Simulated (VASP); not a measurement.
## TaN: geometry relaxation (part 2 of 2)

The same run, continued: TaN (2 atoms in the cell); Kohn-Sham DFT of a periodic cell, r2SCAN, VASP PAW PBE potentials, recommended, no spin polarisation (VASP 6.6.1); cutoff 600 eV, 8×8×8 k-mesh, fermi-dirac of 0.05 eV. The structure derives from a Materials Project entry.

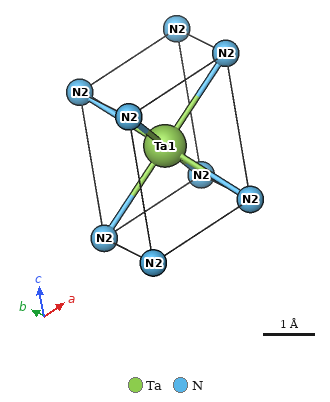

Figure 1. The geometry at step 1 of the log (ball-and-stick view of the cell of the calculation, seen slightly off an axis; atoms are numbered from 1 in the order of the input).

### Parts of OUTCAR, continued
```
--------------------------------------- Ionic step        1  -------------------------------------------

 number of electron      15.9999999 magnetization

 Free energy of the ion-electron system (eV)
  ---------------------------------------------------
  ext. energy  EPLUGINS =         0.00000000
  ---------------------------------------------------
  free energy    TOTEN  =       -59.60215146 eV

  energy without entropy =      -59.59570747  energy(sigma->0) =      -59.59892946

------------------------ aborting loop because EDIFF is reached ----------------------------------------

  FORCE on cell =-STRESS in cart. coord.  units (eV):
  Direction    XX          YY          ZZ          XY          YZ          ZX
  --------------------------------------------------------------------------------------
  -------------------------------------------------------------------------------------
  Total       -0.5399860     -0.5399860     -0.5399860      0.0000000      0.0000000      0.0000000
  in kB      -40.0042885    -40.0042885    -40.0042885      0.0000000      0.0000000      0.0000000
  external PRESSURE =     -40.0042885 kB  Pullay stress =       0.0000000 kB

 VOLUME and BASIS-vectors are now :
 -----------------------------------------------------------------------------
  energy-cutoff  :      600.00
  volume of cell :       21.63
      direct lattice vectors                 reciprocal lattice vectors
     0.000000000  2.211323000  2.211323000    -0.226108985  0.226108985  0.226108985
     2.211323000  0.000000000  2.211323000     0.226108985 -0.226108985  0.226108985
     2.211323000  2.211323000  0.000000000     0.226108985  0.226108985 -0.226108985

 POSITION                                       TOTAL-FORCE (eV/Angst)
 -----------------------------------------------------------------------------------
      2.21132      2.21132      2.21132        -0.000000     -0.000000     -0.000000
      0.00000      0.00000      0.00000         0.000000      0.000000      0.000000
 -----------------------------------------------------------------------------------
    total drift:                                0.000000      0.000000      0.000000

  FREE ENERGIE OF THE ION-ELECTRON SYSTEM (eV)
  ---------------------------------------------------
  free  energy   TOTEN  =       -59.6021514562 eV

  energy  without entropy=      -59.5957074692  energy(sigma->0) =      -59.59892946

--------------------------------------- Ionic step        2  -------------------------------------------

 number of electron      16.0000001 magnetization

------------------------ aborting loop because EDIFF is reached ----------------------------------------

  FORCE on cell =-STRESS in cart. coord.  units (eV):
  Direction    XX          YY          ZZ          XY          YZ          ZX
  --------------------------------------------------------------------------------------
  -------------------------------------------------------------------------------------
  Total        1.3293792      1.3293792      1.3293792      0.0000000      0.0000000      0.0000000
  in kB      102.4364955    102.4364955    102.4364955      0.0000000      0.0000000      0.0000000
  external PRESSURE =     102.4364955 kB  Pullay stress =       0.0000000 kB

 VOLUME and BASIS-vectors are now :
 -----------------------------------------------------------------------------
  energy-cutoff  :      600.00
  volume of cell :       20.79
      direct lattice vectors                 reciprocal lattice vectors
     0.000000000  2.182520121  2.182520121    -0.229092962  0.229092962  0.229092962
     2.182520121 -0.000000000  2.182520121     0.229092962 -0.229092962  0.229092962
     2.182520121  2.182520121  0.000000000     0.229092962  0.229092962 -0.229092962

 POSITION                                       TOTAL-FORCE (eV/Angst)
 -----------------------------------------------------------------------------------
      2.18252      2.18252      2.18252         0.000000     -0.000000      0.000000
      0.00000      0.00000      0.00000        -0.000000      0.000000     -0.000000
 -----------------------------------------------------------------------------------
    total drift:                                0.000000      0.000000      0.000000

  FREE ENERGIE OF THE ION-ELECTRON SYSTEM (eV)
  ---------------------------------------------------
  free  energy   TOTEN  =       -59.5872507751 eV

  energy  without entropy=      -59.5814003035  energy(sigma->0) =      -59.58432554

--------------------------------------- Ionic step        3  -------------------------------------------

 number of electron      15.9999999 magnetization

 Free energy of the ion-electron system (eV)
  ---------------------------------------------------
  ext. energy  EPLUGINS =         0.00000000
  ---------------------------------------------------
  free energy    TOTEN  =       -59.60534793 eV

  energy without entropy =      -59.59908822  energy(sigma->0) =      -59.60221808

 E-fermi :   9.6162     XC(G=0): -14.4160     alpha+bet :-15.2705

 val. band max:        9.5308295925   @ k =  -0.2500   0.3750   0.1250
 cond. band min:       9.6887377484   @ k =   0.0000   0.0000   0.0000
 fundamental gap:      0.1579081559
 Fermi energy:         9.6161793277

 k-point     1 :       0.0000    0.0000    0.0000
  band No.  band energies     occupation
      1     -27.5979      2.00000
      2     -27.5979      2.00000
      3     -27.5979      2.00000
      4     -10.4143      2.00000
      5       5.4256      2.00000
      6       5.4256      2.00000
      7       5.4256      2.00000
      8       7.4013      2.00000
      9       7.4013      2.00000
     10       7.4013      2.00000
     11       9.6887      0.37964
     12       9.6887      0.37964

 k-point     2 :       0.1250    0.0000    0.0000
  band No.  band energies     occupation
      1     -27.7333      2.00000
      2     -27.6099      2.00000
      3     -27.6099      2.00000
      4     -10.0444      2.00000
      5       3.8657      2.00000
      6       4.3831      2.00000
      7       4.3831      2.00000
      8       7.9351      2.00000
      9       7.9351      2.00000
     10       7.9697      2.00000
     11      11.0445      0.00000
     12      11.0445      0.00000

 k-point     3 :       0.2500    0.0000    0.0000
  band No.  band energies     occupation
      1     -28.0466      2.00000
      2     -27.6386      2.00000
      3     -27.6386      2.00000
      4      -9.0932      2.00000
      5       1.5094      2.00000
      6       2.9260      2.00000
      7       2.9260      2.00000
      8       8.7884      2.00000
      9       9.1486      1.99983
     10       9.1486      1.99983
     11      13.6152      0.00000
     12      13.6152      0.00000

 k-point     4 :       0.3750    0.0000    0.0000
  band No.  band energies     occupation
      1     -28.3428      2.00000
      2     -27.6671      2.00000
      3     -27.6671      2.00000
      4      -7.9877      2.00000
      5      -0.4188      2.00000
      6       1.9406      2.00000
      7       1.9406      2.00000
      8      10.1977      0.00002
      9      10.6611      0.00000
     10      10.6611      0.00000
     11      14.7667      0.00000
     12      16.0919      0.00000

 k-point     5 :       0.5000    0.0000    0.0000
  band No.  band energies     occupation
      1     -28.4609      2.00000
      2     -27.6788      2.00000
      3     -27.6788      2.00000
      4      -7.4364      2.00000
      5      -1.2300      2.00000
      6       1.5999      2.00000
      7       1.5999      2.00000
      8      11.4625      0.00000
      9      11.4625      0.00000
     10      11.6112      0.00000
     11      13.6345      0.00000
     12      17.3285      0.00000

 [... the levels of 18 k-points are left out ...]

 k-point    24 :      -0.3750    0.2500    0.1250
  band No.  band energies     occupation
      1     -28.3248      2.00000
      2     -27.8956      2.00000
      3     -27.7526      2.00000
      4      -8.0131      2.00000
      5       0.0001      2.00000
      6       2.0709      2.00000
      7       2.1554      2.00000
      8       9.7768      0.07742
      9      10.2402      0.00001
     10      12.1832      0.00000
     11      14.8597      0.00000
     12      16.1157      0.00000

 [... further k-points ...]

------------------------ aborting loop because EDIFF is reached ----------------------------------------

  FORCE on cell =-STRESS in cart. coord.  units (eV):
  Direction    XX          YY          ZZ          XY          YZ          ZX
  --------------------------------------------------------------------------------------
  -------------------------------------------------------------------------------------
  Total       -0.0047494     -0.0047494     -0.0047494      0.0000000      0.0000000      0.0000000
  in kB       -0.3559793     -0.3559793     -0.3559793      0.0000000      0.0000000      0.0000000
  external PRESSURE =      -0.3559793 kB  Pullay stress =       0.0000000 kB

 VOLUME and BASIS-vectors are now :
 -----------------------------------------------------------------------------
  energy-cutoff  :      600.00
  volume of cell :       21.38
      direct lattice vectors                 reciprocal lattice vectors
     0.000000000  2.202744565  2.202744565    -0.226989551  0.226989551  0.226989551
     2.202744565 -0.000000000  2.202744565     0.226989551 -0.226989551  0.226989551
     2.202744565  2.202744565  0.000000000     0.226989551  0.226989551 -0.226989551

 POSITION                                       TOTAL-FORCE (eV/Angst)
 -----------------------------------------------------------------------------------
      2.20274      2.20274      2.20274        -0.000000     -0.000000     -0.000000
      0.00000      0.00000      0.00000         0.000000      0.000000      0.000000
 -----------------------------------------------------------------------------------
    total drift:                                0.000000      0.000000      0.000000

  FREE ENERGIE OF THE ION-ELECTRON SYSTEM (eV)
  ---------------------------------------------------
  free  energy   TOTEN  =       -59.6053479346 eV

  energy  without entropy=      -59.5990882199  energy(sigma->0) =      -59.60221808

 reached required accuracy - stopping structural energy minimisation
```

### CONTCAR
```
TaN
   1.00000000000000
     0.0000000000000000    2.2027445649321145    2.2027445649321145
     2.2027445649321145   -0.0000000000000000    2.2027445649321145
     2.2027445649321145    2.2027445649321145    0.0000000000000000
  Ta              N
     1     1
Direct
     0.5000000000000000    0.5000000000000000    0.5000000000000000
     0.0000000000000000    0.0000000000000000    0.0000000000000000

  0.00000000E+00  0.00000000E+00  0.00000000E+00
  0.00000000E+00  0.00000000E+00  0.00000000E+00
```

### Trajectory as extended XYZ (Å, eV, eV/Å), 3 frames, from step=0 to step=2
```
2
Lattice="0.0000 2.2113 2.2113 2.2113 0.0000 2.2113 2.2113 2.2113 0.0000" Properties=species:S:1:pos:R:3:forces:R:3 step=0 energy=-59.60215
Ta    2.2113    2.2113    2.2113    0.0000   0.0000   0.0000
N     0.0000    0.0000    0.0000    0.0000   0.0000   0.0000
2
Lattice="0.0000 2.1825 2.1825 2.1825 -0.0000 2.1825 2.1825 2.1825 0.0000" Properties=species:S:1:pos:R:3:forces:R:3 step=1 energy=-59.58725
Ta    2.1825    2.1825    2.1825    0.0000   0.0000   0.0000
N     0.0000    0.0000    0.0000    0.0000   0.0000   0.0000
2
Lattice="0.0000 2.2027 2.2027 2.2027 -0.0000 2.2027 2.2027 2.2027 0.0000" Properties=species:S:1:pos:R:3:forces:R:3 step=2 energy=-59.60535
Ta    2.2027    2.2027    2.2027    0.0000   0.0000   0.0000
N     0.0000    0.0000    0.0000    0.0000   0.0000   0.0000
```

This output came from the following input.

### INCAR
```
  PREC = Accurate
  ENCUT = 600
  EDIFF = 1E-7
  ISMEAR = -1
  SIGMA = 0.05
  LREAL = F
  LASPH = T
  NELM = 60
  ALGO = Normal
  ISIF = 3
  LWAVE = F
  LCHARG = F
  METAGGA = R2SCAN
  LMIXTAU = T
  IBRION = 2
  NSW = 60
  EDIFFG = -0.01
```

### KPOINTS
```
regular mesh
0
Gamma
  8 8 8
```

### POSCAR
```
TaN
1.0
    0.0000000000      2.2113230000      2.2113230000
    2.2113230000      0.0000000000      2.2113230000
    2.2113230000      2.2113230000      0.0000000000
Ta N
1 1
Direct
    0.5000000000      0.5000000000      0.5000000000
    0.0000000000      0.0000000000      0.0000000000
```

Run as:
```bash
cat potpaw_PBE.64/Ta_pv/POTCAR potpaw_PBE.64/N/POTCAR > POTCAR
mpirun -np 1 vasp_std > vasp.out
```

### Key numbers

```json
{"quantity": "outcome", "value": "converged"}
{"quantity": "space group (tolerance 0.01 Å)", "value": "Fm-3m (225)"}
{"quantity": "electrons treated", "value": "16"}
{"quantity": "free energy", "value": "−59.6053 eV"}
{"quantity": "gap on the k-point mesh", "value": "none (metallic)"}
{"quantity": "pressure", "value": "−0.04 GPa"}
{"quantity": "final volume", "value": "21.38 Å³"}
{"quantity": "largest force (length of the vector) at the end", "value": "under 0.001 eV/Å"}
{"quantity": "final cell", "value": "a = 3.115 Å, b = 3.115 Å, c = 3.115 Å, α = 60.00°, β = 60.00°, γ = 60.00°"}
{"quantity": "hardware", "value": "1 thread of Intel Xeon (Sapphire Rapids), 360 GiB of memory available, shared host"}
```

### Notes

Spin–orbit coupling is left out, which matters for Ta.
